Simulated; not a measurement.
# LaNi₄B: band-structure calculation (part 1 of 2)

System: LaNi₄B (P6/mmm, 12 atoms in the cell).
Method: DFT PBE, scalar-relativistic, plane waves, PAW, spin-polarised.

The structure derives from an entry of the Crystallography Open Database. Figures and captions count atoms from 1; the log counts them from 0 in places.

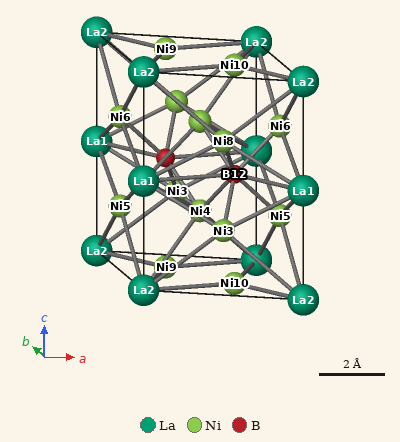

Figure 1. The structure (ball-and-stick view of the cell of the calculation, seen slightly off an axis; atoms are numbered from 1 in the order of the input).

## Input
```yaml
crystal:
  lattice:
    - [5.10662659, 0.0, 0.0]
    - [-2.553313295, 4.4224683545, 0.0]
    - [0.0, 0.0, 7.0146848962]
  atoms:
    - { symbol: La, position: [0.0, 0.0, 0.5] }
    - { symbol: La, position: [0.0, 0.0, 0.0] }
    - { symbol: Ni, position: [0.5, 0.0, 0.2951188417], spin: 0.05 }
    - { symbol: Ni, position: [0.5, 0.5, 0.2951188417], spin: 0.05 }
    - { symbol: Ni, position: [0.0, 0.5, 0.2951188417], spin: 0.05 }
    - { symbol: Ni, position: [0.0, 0.5, 0.7048811583], spin: 0.05 }
    - { symbol: Ni, position: [0.5, 0.5, 0.7048811583], spin: 0.05 }
    - { symbol: Ni, position: [0.5, 0.0, 0.7048811583], spin: 0.05 }
    - { symbol: Ni, position: [0.3333333333, 0.6666666667, 0.0], spin: 0.05 }
    - { symbol: Ni, position: [0.6666666667, 0.3333333333, 0.0], spin: 0.05 }
    - { symbol: B, position: [0.3333333333, 0.6666666667, 0.5] }
    - { symbol: B, position: [0.6666666667, 0.3333333333, 0.5] }
basis:
  ecutwfc: 420
  ecutrho_ratio: 4
kpoints:
  mp_grid: { grid: [6, 6, 4] }
  band_path:
    path:
      - [[0.0, 0.0, 0.0], [0.5, 0.0, 0.0], [0.33333333, 0.33333333, 0.0], [0.0, 0.0, 0.0], [0.0, 0.0, 0.5], [0.5, 0.0, 0.5], [0.33333333, 0.33333333, 0.5], [0.0, 0.0, 0.5]]
      - [[0.5, 0.0, 0.5], [0.5, 0.0, 0.0]]
      - [[0.33333333, 0.33333333, 0.5], [0.33333333, 0.33333333, 0.0]]
    npoints: 10
hamiltonian:
  xc: pbe
scf:
  occupations: { method: gaussian, width: 0.05 }
  lower_state_search: "off"
  n_extra_bands: 59
output:
  forces: true
  stress: true
  eigenvalues: true
  populations: true
  hubbard: { sites: [{ species: La, l: f }] }
  dos: { projected: true, de: 0.02, nscf_kmesh: { grid: [9, 9, 6] } }
  bader: false
  write_density: true
  write_potential: true
  elf: true
  volumetric_format: npy
magnetization:
  spin_polarized: true
checkpoint:
  read: start.run
  write: ck
  compress: false
  write_wavefunctions: false
  write_every: 100000
```

Run on 4 threads of Intel Xeon (Granite Rapids), 32 GiB of memory available, shared host.

Run as:
```bash
dft run input.yaml --threads 4 --pin off --max-ram 8192MiB --backend cpu --events-out ev --progress --plain --runs-dir out
```

## Log
```
Warning: checkpoint.read: spin seed differs: saved e612221ef5f0…, current fd5fc69054d0…; the loaded state replaces the seed-built initial guess (but the starting_ns of a DFT+U solve that opens without the state's occupation matrices), so the run may converge into the producing seed's basin, or, where the symmetry group that follows from this deck's starting moments and starting_ns does not hold the saved magnetisation, lose that magnetisation at its first build. Where atoms have moved since the state was saved, this difference can also decide whether moments are moved with them. A self-consistent run of this deck without the state starts from its starting moments and, under a DFT+U term, its starting_ns
La: projections on atomic orbitals take those of the free atom [Kr 4d10] 4f0 5s2 5p6 5d1 6s2, of charge +0.00 (hamiltonian.pseudopotentials.projection_atoms); the dataset's partial waves leave at most 1.9e-5 of an orbital's norm unspanned inside its sphere
scf.n_extra_bands = 59 over 86 filled bands (N_el = 172.0): the run solves 145 bands
Engine: dft, x86_64-unknown-linux-gnu
Pseudopotentials: kind: paw
Pseudopotential: La, paw, valence charge 11, recommended cutoff 420 eV (normal), La.paw
Pseudopotential: Ni, paw, valence charge 18, recommended cutoff 420 eV (normal), Ni.paw
Pseudopotential: B, paw, valence charge 3, recommended cutoff 420 eV (normal), B.paw
Functional definition: PBE
  parameter kappa = 0.804
  parameter beta = 0.06672455060314922
  exchange = pbe_x(kappa = kappa, mu = beta*pi^2/3)
  correlation = pbe_c(beta = beta)
Crystal: 12 atoms, lattice volume = 158.419 Å³
Basis set: ecut = 420 eV, 3113 PW (Γ), exchange–correlation on 72×72×96 points (8 copies of the dense FFT grid, shifted against one another)
Bands: 145, of which v1, the nominal top of the filled ones, is band 86 counted from 1 (85 counted from 0)
Symmetry: 24 space group operations
Space group: P6/mmm (ITA 191), of the structure as read, at distance tolerance 5.4e-5 Å
Magnetic group: BNS 191.233 (UNI 1463), of the structure as read, at distance tolerance 5.4e-5 Å
k-points: 21 of 144
Non-local potential: La, projectors of the file, l = 0: 3, l = 1: 2, l = 2: 2, l = 3: 3
Non-local potential: Ni, projectors of the file, l = 0: 3, l = 1: 2, l = 2: 3, l = 3: 1
Non-local potential: B, projectors of the file, l = 0: 2, l = 1: 2, l = 2: 1
PAW form: soft (Blöchl's): semilocal exchange-correlation on the pseudo side does not see the compensation charge
PAW one-centre angular grid: La, 590 points (default); XC on 64 Gauss nodes
PAW one-centre angular grid: Ni, 590 points (default); XC on 64 Gauss nodes
PAW one-centre angular grid: B, 110 points (default); XC on 64 Gauss nodes
Initial density: read from a saved state, or passed on in memory by an earlier SCF of this step, an earlier step, the calling program or the single point that the run made first
Stability of the state it starts from, as read at its close in the collinear treatment: not read negative (Ritz values of 1 − χ₀K, real part plus size of imaginary part, from 0.70 to 1.2, by its mixing steps under the symmetry group of the SCF that read it); its run was given moments
Starting moments: Σ|m| = 0.4 μB on 8 of 12 sites; this step starts from the density that it was given
Initial wavefunctions: pseudopotential atomic-orbital guess
Functional: x = pbe(κ = 0.804, μ = 0.2195149727645171), c = pbe(β = 0.06672455060314922)
iter 1 solved again at ethr=1.04e-8 eV; its pass at ethr=3.10e-3 eV (dr2=1.79e-5 eV) is discarded
SCF iter   1: F=—  HF=-59534.779889 eV  |F-HF|=—  |Δ(HF+E_count)|=         —  Δρ=4.84e-7 (↑4.84e-7 ↓4.82e-7)  dr2=1.04e-9  dr2_m=3.68e-15  M=0.000 μB ∫|m|=0.000 μB  β_m=0.30  ethr=1.04e-8  ⟨swp⟩=4.2  Hψ=44418  notcnv=0
preconditioner: auto → Kerker (q_TF=auto, 2.766 Å⁻¹)  [metal: Δε(μ)=0.051 eV  Ē_g=11.804 eV  σ=0.050 eV  W_gap=0.49  n_scr=54 (ndim 8)  ℏωp=30.1 eV  f_vac=0.000  D(μ)=3.27/eV (n_scr^D=22)]
spin=Collinear: Kerker preconditioning applied to the charge; magnetization (m = ρ↑ − ρ↓) channel mixes plain (no charge-response kernel on spin).
SCF iter   2: F=-59534.779885 eV  HF=-59534.779885 eV  |F-HF|=2.20e-9  |Δ(HF+E_count)|=   3.42e-6  Δρ=7.09e-7 (↑7.09e-7 ↓7.09e-7)  dr2=2.15e-9  dr2_m=1.73e-16  M=0.000 μB ∫|m|=0.000 μB  ethr=1.00e-12  ⟨swp⟩=12.7  Hψ=34222  notcnv=0
WARN: the starting moments were not kept: the SCF closed with an absolute magnetisation of 1.7e-8 μB, where they sum to 0.4 μB in size (8 sites). That is at most 0.1 of that sum. Measured as dr2_m measures the in/out step, that magnetisation stands 2.7e-17 eV from none, at or under the dr2_threshold of 1.0e-7 eV: it is no larger than a step whose dr2_m would equal this threshold. The system may hold no moment; this SCF shows only that its start led to no more than that. This SCF took its magnetisation from a saved state (the deck's checkpoint.read, a session's seed or a resume), or from the single point or search that the run made first, and not from the starting moments. Where the run's atoms have moved since that state, how it is taken is a key of its own (checkpoint.density_extrapolation: follow_atoms, where typed, takes the whole of its magnetisation to them with its atoms, but for some exceptions; the density_extrapolation keyword of a session's seed is the same key). To be rid of a resumed run's state, run its deck in a fresh run directory. To be rid of the state of a single point that the run made first, give starting moments in the input or, where a deck that gives them still makes one, type scf.lower_state_search: off. To try another start, run it without that state.
SCF 1 converged in 2 iterations: F = -59534.779885 eV  dr2 = 2.15e-9
  greatest PAW one-centre occupation: 1.001 electrons in one spin orbital (limit 2), on the Ni atom at site 9 (counted from 0), in its partial waves of l = 1
NSCF: frozen V_eff on 93 k-points
NSCF: frozen V_eff on 48 k-points
SCF converged after 2 iterations
Magnetization: 0.0000 μB (86.0000 up, 86.0000 down)
Absolute magnetization: 0.0000 μB (∫|ρ↑−ρ↓|, with the PAW one-centre terms)
Spin contamination: 0.0000 ħ² per cell (⟨S²⟩ above its minimum at these occupations)
Per-site moments (μB) at R_I (Å): [(1.9873942998149493e-10, 1.2086240033040345), (-7.476886505489515e-10, 1.2161787974986513), (5.644651876554672e-10, 0.8492505799939367), (5.644653415651519e-10, 0.8492505799939369), (5.644653491844969e-10, 0.8492505799939367), (5.644654442594942e-10, 0.8492505799939367), (5.644652606808589e-10, 0.8492505799939369), (5.644651766899784e-10, 0.8492505799939367), (1.6237914812757534e-9, 1.0483281694926516), (1.6237912209097809e-9, 1.0483281694926516), (7.977856779535392e-10, 0.8492505799939367), (7.977857479811721e-10, 0.8492505799939367)]
Free energy (F): -59534.779885 eV
Harris-Foulkes:  -59534.779885 eV  (|F-HF|=2.20e-9)
Internal energy: -59534.775803 eV  (E = F + TS)
E sigma→0 (E₀):  -59534.777844 eV
Entropy (-TS):   -0.004082 eV (-0.340 meV/atom)
Fermi energy:    16.113513 eV
--- Per-component energies (eV) ---
  E_band       = -2483.175018
  E_kinetic    = 2753.867452
  E_local      = -34496.420414  (includes V_loc(G=0)·N_el)
  E_nonlocal   = 5303.764284
  E_hartree    = 14779.538354
  E_xc         = -1025.214100
  E_vxc        = -1251.430192  (∫ρ·V_xc dr)
  E_paw        = -24037.072590  (= ΣΔE_a)
  E_vpaw       = -4352.047859  (= ΣTr[D̂ρ^β])
  E_aug_tail   = 0.003894  (compensation charges beyond the density's cutoff)
  E_ewald      = -22813.242683
  E_smearing   = -0.004082  (= −TS)
  E_closure    = -0.000000  (closes the sum)
  Σ components = -59534.779885   (vs F -59534.779885, Δ=0.00e0)
--- Forces (eV/Å), atoms counted from 1 ---
  atom   1  La    -0.00000000     0.00000000     0.00000000
  atom   2  La     0.00000000     0.00000000     0.00000000
  atom   3  Ni     0.00000000     0.00000000    -0.00057971
  atom   4  Ni    -0.00000000     0.00000000    -0.00057971
  atom   5  Ni     0.00000000     0.00000000    -0.00057971
  atom   6  Ni     0.00000000    -0.00000000     0.00057971
  atom   7  Ni     0.00000000     0.00000000     0.00057971
  atom   8  Ni    -0.00000000     0.00000000     0.00057971
  atom   9  Ni     0.00000000     0.00000000     0.00000000
  atom  10  Ni     0.00000000    -0.00000000     0.00000000
  atom  11  B      0.00000000     0.00000000     0.00000000
  atom  12  B      0.00000000    -0.00000000     0.00000000
  max |Σ_I F_I| component: 6.71e-17 eV/Å
--- Stress (GPa, compression-positive) ---
        0.034722       0.000000       0.000000
        0.000000       0.034722       0.000000
        0.000000       0.000000       0.007606
  P = ⅓ Tr σ = 0.0257 GPa (0.257 kbar)
--- Band table (eV; the first three rows and the last of 42) ---
  k-point 0 ↑: bands = ["-87.2619", "-87.2610", "-87.2497", "-87.2497", "-87.2489", "-87.2489", "-86.5103", "-86.5089", "-47.8070", "-47.8063", "-47.7085", "-47.7085", "-47.7070", "-47.7070", "-47.6956", "-47.6865", "-47.6834", "-47.6834", "-47.6702", "-47.6702", "-47.5455", "-47.5455", "-47.5444", "-47.5444", "-47.5090", "-47.5081", "-46.9979", "-46.9975", "-46.8798", "-46.8798", "-46.8695", "-46.8695", "-15.8451", "-15.6769", "-0.5202", "0.1875", "0.1875", "0.4068", "0.4068", "0.8828", "6.0896", "9.0470", "9.8513", "10.6622", "10.6622", "10.8069", "12.1428", "12.3141", "12.7236", "12.8496", "12.8496", "12.9888", "12.9888", "12.9987", "13.2452", "13.2452", "13.3581", "13.3581", "13.6848", "13.9349", "13.9349", "14.3429", "14.3429", "14.3968", "14.4248", "14.4248", "14.5385", "14.5748", "14.5748", "14.6368", "14.6368", "14.6751", "14.7516", "14.7516", "14.8652", "14.9016", "14.9016", "14.9338", "15.2532", "15.2532", "15.5984", "15.5984", "15.6267", "15.6284", "15.6284", "15.6359", "15.9415", "16.1601", "16.1601", "16.8492", "16.8492", "17.1770", "17.4891", "17.4891", "17.7775", "18.7435", "18.8088", "18.8088", "18.8415", "18.8835", "18.8835", "19.0241", "19.1396", "19.1396", "19.2824", "19.2878", "19.2878", "19.4577", "19.7416", "21.1934", "21.1934", "21.4149", "22.4106", "22.4106", "22.8940", "22.8940", "23.3716", "23.6740", "23.6740", "25.2595", "25.2595", "25.3375", "25.5189", "25.6589", "25.9278", "26.8276", "26.8276", "27.4997", "27.8438", "27.8438", "28.1245", "28.1245", "29.3333", "29.3333", "29.6005", "30.1569", "30.9666", "31.6323", "31.6323", "31.9226", "31.9226", "33.4485", "33.7512", "34.5281", "35.1166"]
```

Timing: the run behind this (12 atoms in its input, 2 SCF iterations) took 45 s on 4 threads of Intel Xeon 6975P-C (Granite Rapids). The machine was shared, and the program was a development build.
